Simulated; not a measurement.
# What a change does: single-point calculation on O

System: O (R-3m, 2 atoms in the cell).
Method of run A: DFT PBEsol, scalar-relativistic, plane waves, PAW, spin-polarised.

The structure derives from an entry of the Crystallography Open Database. Text and figures count atoms from 1; the logs count them from 0 in places.

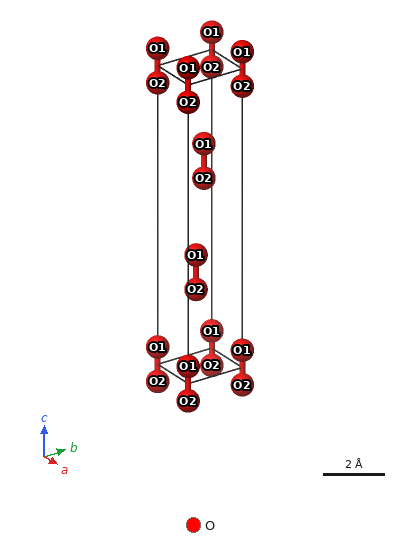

Figure 1. The structure (ball-and-stick view of the cell 3 times as large as that of the calculation, set on its symmetry axes, seen slightly off an axis; atoms are numbered from 1 in the order of the input). An atom can appear more than once, as a periodic image. Near neighbours in the periodic cell (some may lie outside the picture): O has 1 O at 1.18 Å.

### Input file, run A
```yaml
crystal:
  lattice:
    - [1.4233490221, 0.821770941, 3.4083]
    - [-1.4233490221, 0.821770941, 3.4083]
    - [0.0, -1.6435418821, 3.4083]
  atoms:
    - { symbol: O, position: [0.0577, 0.0577, 0.0577], spin: 0.58 }
    - { symbol: O, position: [0.9423, 0.9423, 0.9423], spin: 0.58 }
basis:
  ecutwfc: 420
kpoints:
  mp_grid: { grid: [24, 24, 24] }
hamiltonian:
  xc: pbesol
scf:
  occupations: { method: gaussian, width: 0.15 }
output:
  forces: true
  stress: true
  eigenvalues: true
  populations: true
  write_density: true
  write_potential: true
  elf: true
  volumetric_format: npy
magnetization:
  spin_polarized: true
```

Launched with:
```bash
dft run input.yaml --threads 1 --pin off --max-ram 2560MiB --backend cpu --events-out ev --progress --plain --runs-dir out
```

Hardware: 1 thread of Arm Neoverse V1, 24 GiB of memory available, shared host.

### Output, shortened to warnings, some set-up lines, iterations and results (run A)
```
Basis set: ecut = 420 eV, 485 PW (Γ), exchange–correlation on 54×54×54 points (8 copies of the dense FFT grid, shifted against one another)
Symmetry: 12 space group operations
k-points: 1313 of 13824
Initial density: superposition of atomic densities (chi_scale 0.1, normalization cell)
[...]
SCF iter   1: F=—  HF=-1116.323080 eV  |F-HF|=—  |Δ(HF+E_count)|=         —  Δρ=5.08e-2 (↑5.08e-2 ↓3.64e-2)  dr2=5.43e-1  dr2_m=1.25e-1  M=0.871 μB ∫|m|=0.876 μB  β_m=0.30  …
SCF iter   2: F=—  HF=-1116.264955 eV  |F-HF|=—  |Δ(HF+E_count)|=   5.81e-2  Δρ=3.55e-2 (↑3.55e-2 ↓2.47e-2)  dr2=2.72e-1  dr2_m=6.39e-2  M=0.881 μB ∫|m|=0.888 μB  β_m=0.30  …
SCF iter   3: F=—  HF=-1116.195099 eV  |F-HF|=—  |Δ(HF+E_count)|=   6.99e-2  Δρ=1.33e-2 (↑1.33e-2 ↓1.19e-2)  dr2=9.61e-3  dr2_m=3.11e-2  M=0.872 μB ∫|m|=0.881 μB  β_m=0.30  …
SCF iter   4: F=—  HF=-1116.216148 eV  |F-HF|=—  |Δ(HF+E_count)|=   2.10e-2  Δρ=5.85e-3 (↑5.85e-3 ↓5.59e-3)  dr2=8.28e-3  dr2_m=3.53e-3  M=0.918 μB ∫|m|=0.931 μB  β_m=0.62  …
SCF iter   5: F=—  HF=-1116.221219 eV  |F-HF|=—  |Δ(HF+E_count)|=   5.07e-3  Δρ=5.27e-3 (↑5.27e-3 ↓4.69e-3)  dr2=3.93e-4  dr2_m=5.32e-3  M=1.006 μB ∫|m|=1.021 μB  β_m=0.81  …
[... 7 lines ...]
SCF iter  13: F=-1116.302825 eV  HF=-1116.302308 eV  |F-HF|=5.18e-4  |Δ(HF+E_count)|=   3.47e-4  Δρ=2.65e-3 (↑2.65e-3 ↓2.25e-3)  dr2=3.57e-5  dr2_m=1.31e-3  M=1.972 μB …
SCF iter  14: F=-1116.302997 eV  HF=-1116.302938 eV  |F-HF|=5.92e-5  |Δ(HF+E_count)|=   6.30e-4  Δρ=8.96e-4 (↑8.96e-4 ↓7.60e-4)  dr2=4.31e-6  dr2_m=1.50e-4  M=1.952 μB …
SCF iter  15: F=-1116.303028 eV  HF=-1116.303028 eV  |F-HF|=4.08e-8  |Δ(HF+E_count)|=   8.96e-5  Δρ=2.34e-5 (↑2.34e-5 ↓1.93e-5)  dr2=3.67e-9  dr2_m=1.00e-7  M=1.958 μB …
SCF iter  16: F=-1116.303028 eV  HF=-1116.303028 eV  |F-HF|=5.46e-10  |Δ(HF+E_count)|=   5.95e-8  Δρ=2.95e-6 (↑2.95e-6 ↓2.39e-6)  dr2=1.71e-10  dr2_m=1.54e-9  M=1.958 μB …
SCF 1 converged in 16 iterations: F = -1116.303028 eV  dr2 = 1.71e-10
at 4 of the mixer's solves, the last at iteration 9, it left a direction of its history that read negative out of its fit and stepped the other way along it
SCF converged after 16 iterations
Magnetization: 1.9580 μB (6.9790 up, 5.0210 down)
Absolute magnetization: 1.9922 μB (∫|ρ↑−ρ↓|, with the PAW one-centre terms)
Spin contamination: 0.0035 ħ² per cell (⟨S²⟩ above its minimum at these occupations)
Per-site moments (μB) at R_I (Å): [(0.5214203465405235, 0.4867308022500001), (0.5214203465405237, 0.4867308022500001)]
Free energy (F): -1116.303028 eV
Harris-Foulkes:  -1116.303028 eV  (|F-HF|=5.46e-10)
Internal energy: -1116.297142 eV  (E = F + TS)
E sigma→0 (E₀):  -1116.300085 eV
Entropy (-TS):   -0.005886 eV (-2.943 meV/atom)
Fermi energy:    2.433146 eV
--- Per-component energies (eV) ---
  E_band       = -99.338507
  E_kinetic    = 344.000976
  E_local      = -855.448557  (includes V_loc(G=0)·N_el)
  E_nonlocal   = 99.200800
  E_hartree    = 282.629392
  E_xc         = -141.632403
  E_vxc        = -181.378596  (∫ρ·V_xc dr)
  E_paw        = -304.210005  (= ΣΔE_a)
  E_vpaw       = -70.976235  (= ΣTr[D̂ρ^β])
  E_aug_tail   = 0.004668  (compensation charges beyond the density's cutoff)
  E_ewald      = -540.912589
  E_core_change = 0.070576  (= ΣΔE_core)
  E_smearing   = -0.005886  (= −TS)
  E_closure    = 0.000000  (closes the sum)
  Σ components = -1116.303028   (vs F -1116.303028, Δ=0.00e0)
--- Forces (eV/Å), atoms counted from 1 ---
  atom   1  O      0.00000000    -0.00000000     2.29626787
  atom   2  O      0.00000000     0.00000000    -2.29626787
  max |Σ_I F_I| component: 6.94e-18 eV/Å
--- Stress (GPa, compression-positive) ---
        7.496901       0.000000       0.000000
        0.000000       7.496901      -0.000000
        0.000000      -0.000000      23.592749
  P = ⅓ Tr σ = 12.8622 GPa (128.622 kbar)
--- Löwdin populations: 2 sites ---
  site symbol       q [e]    m [muB]
     0      O      5.9470     0.9752
     1      O      5.9470     0.9752
  spilling = 0.008841 (of n_electrons = 12.000000)
```

For run B the input was changed thus:
```diff
-  mp_grid: { grid: [24, 24, 24] }
+  mp_grid: { grid: [18, 18, 18] }
-  write_density: true
-  write_potential: true
-  elf: true
-  volumetric_format: npy
```

How does run B compare with run A?

The free energy of run B is 0.01 meV per atom lower, which measures how much it depends on this numerical setting. The number of SCF iterations is the same. The irreducible k-points go from 1313 to 580. On the same kind of shared host run B took about 0.42 times as long.

### Output, shortened to warnings, some set-up lines, iterations and results (run B)
```
Basis set: ecut = 420 eV, 485 PW (Γ), exchange–correlation on 54×54×54 points (8 copies of the dense FFT grid, shifted against one another)
Symmetry: 12 space group operations
k-points: 580 of 5832
Initial density: superposition of atomic densities (chi_scale 0.1, normalization cell)
[...]
SCF iter   1: F=—  HF=-1116.323112 eV  |F-HF|=—  |Δ(HF+E_count)|=         —  Δρ=5.08e-2 (↑5.08e-2 ↓3.64e-2)  dr2=5.43e-1  dr2_m=1.25e-1  M=0.871 μB ∫|m|=0.876 μB  β_m=0.30  …
SCF iter   2: F=—  HF=-1116.264983 eV  |F-HF|=—  |Δ(HF+E_count)|=   5.81e-2  Δρ=3.55e-2 (↑3.55e-2 ↓2.47e-2)  dr2=2.72e-1  dr2_m=6.39e-2  M=0.881 μB ∫|m|=0.888 μB  β_m=0.30  …
SCF iter   3: F=—  HF=-1116.195126 eV  |F-HF|=—  |Δ(HF+E_count)|=   6.99e-2  Δρ=1.33e-2 (↑1.33e-2 ↓1.19e-2)  dr2=9.61e-3  dr2_m=3.11e-2  M=0.872 μB ∫|m|=0.881 μB  β_m=0.30  …
SCF iter   4: F=—  HF=-1116.216172 eV  |F-HF|=—  |Δ(HF+E_count)|=   2.10e-2  Δρ=5.85e-3 (↑5.85e-3 ↓5.59e-3)  dr2=8.28e-3  dr2_m=3.52e-3  M=0.918 μB ∫|m|=0.931 μB  β_m=0.62  …
SCF iter   5: F=—  HF=-1116.221234 eV  |F-HF|=—  |Δ(HF+E_count)|=   5.06e-3  Δρ=5.26e-3 (↑5.26e-3 ↓4.69e-3)  dr2=3.93e-4  dr2_m=5.31e-3  M=1.005 μB ∫|m|=1.020 μB  β_m=0.81  …
[... 7 lines ...]
SCF iter  13: F=-1116.302864 eV  HF=-1116.302372 eV  |F-HF|=4.92e-4  |Δ(HF+E_count)|=   3.67e-4  Δρ=2.58e-3 (↑2.58e-3 ↓2.19e-3)  dr2=3.38e-5  dr2_m=1.25e-3  M=1.972 μB …
SCF iter  14: F=-1116.303029 eV  HF=-1116.302974 eV  |F-HF|=5.50e-5  |Δ(HF+E_count)|=   6.01e-4  Δρ=8.64e-4 (↑8.64e-4 ↓7.33e-4)  dr2=3.99e-6  dr2_m=1.40e-4  M=1.952 μB …
SCF iter  15: F=-1116.303057 eV  HF=-1116.303057 eV  |F-HF|=2.92e-8  |Δ(HF+E_count)|=   8.32e-5  Δρ=1.98e-5 (↑1.98e-5 ↓1.63e-5)  dr2=2.66e-9  dr2_m=7.12e-8  M=1.958 μB …
SCF iter  16: F=-1116.303057 eV  HF=-1116.303057 eV  |F-HF|=3.36e-10  |Δ(HF+E_count)|=   4.25e-8  Δρ=2.35e-6 (↑2.35e-6 ↓1.90e-6)  dr2=1.25e-10  dr2_m=9.68e-10  M=1.958 μB …
SCF 1 converged in 16 iterations: F = -1116.303057 eV  dr2 = 1.25e-10
at 4 of the mixer's solves, the last at iteration 9, it left a direction of its history that read negative out of its fit and stepped the other way along it
SCF converged after 16 iterations
Magnetization: 1.9580 μB (6.9790 up, 5.0210 down)
Absolute magnetization: 1.9922 μB (∫|ρ↑−ρ↓|, with the PAW one-centre terms)
Spin contamination: 0.0035 ħ² per cell (⟨S²⟩ above its minimum at these occupations)
Per-site moments (μB) at R_I (Å): [(0.5214203041136252, 0.4867308022500001), (0.5214203041136249, 0.4867308022500001)]
Free energy (F): -1116.303057 eV
Harris-Foulkes:  -1116.303057 eV  (|F-HF|=3.36e-10)
Internal energy: -1116.297171 eV  (E = F + TS)
E sigma→0 (E₀):  -1116.300114 eV
Entropy (-TS):   -0.005886 eV (-2.943 meV/atom)
Fermi energy:    2.433152 eV
--- Per-component energies (eV) ---
  E_band       = -99.338456
  E_kinetic    = 344.000488
  E_local      = -855.448507  (includes V_loc(G=0)·N_el)
  E_nonlocal   = 99.201210
  E_hartree    = 282.629382
  E_xc         = -141.632279
  E_vxc        = -181.378435  (∫ρ·V_xc dr)
  E_paw        = -304.210121  (= ΣΔE_a)
  E_vpaw       = -70.976356  (= ΣTr[D̂ρ^β])
  E_aug_tail   = 0.004668  (compensation charges beyond the density's cutoff)
  E_ewald      = -540.912589
  E_core_change = 0.070576  (= ΣΔE_core)
  E_smearing   = -0.005886  (= −TS)
  E_closure    = 0.000000  (closes the sum)
  Σ components = -1116.303057   (vs F -1116.303057, Δ=0.00e0)
--- Forces (eV/Å), atoms counted from 1 ---
  atom   1  O      0.00000000    -0.00000000     2.29630053
  atom   2  O      0.00000000     0.00000000    -2.29630053
  max |Σ_I F_I| component: 8.88e-16 eV/Å
--- Stress (GPa, compression-positive) ---
        7.498155       0.000000      -0.000000
        0.000000       7.498155      -0.000000
        0.000000      -0.000000      23.593506
  P = ⅓ Tr σ = 12.8633 GPa (128.633 kbar)
--- Löwdin populations: 2 sites ---
  site symbol       q [e]    m [muB]
     0      O      5.9470     0.9752
     1      O      5.9470     0.9752
  spilling = 0.008841 (of n_electrons = 12.000000)
```

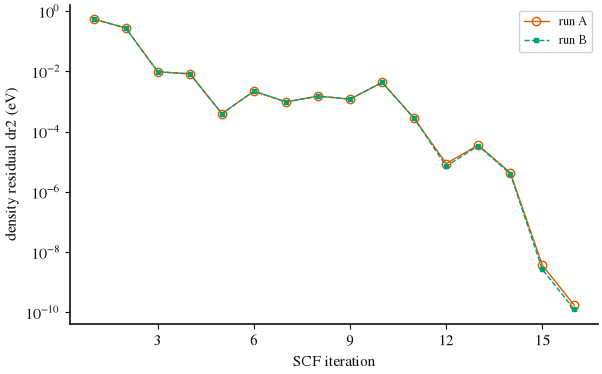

Figure 2. Convergence of the two runs: density residual dr2 against the SCF iteration. Run A takes 16 iterations in all, and run B takes 16.

### The two runs side by side

| quantity | run A | run B |
| --- | --- | --- |
| outcome | converged | converged |
| free energy per atom (eV) | −558.1515 | −558.1515 |
| energy per atom, smearing taken to zero (eV) | −558.1500 | −558.1501 |
| gap on the mesh (eV) | 0.00 | 0.00 |
| net moment of the cell (μB) | 1.96 | 1.96 |
| absolute moment of the cell (μB) | 1.99 | 1.99 |
| pressure (GPa) | 12.86 | 12.86 |
| largest force (eV/Å) | 2.296 | 2.296 |
| SCF iterations | 16 | 16 |
| irreducible k-points | 1313 | 580 |
| plane waves at Γ | 485 | 485 |
| wall time (shared host) | 95 s | 40 s |
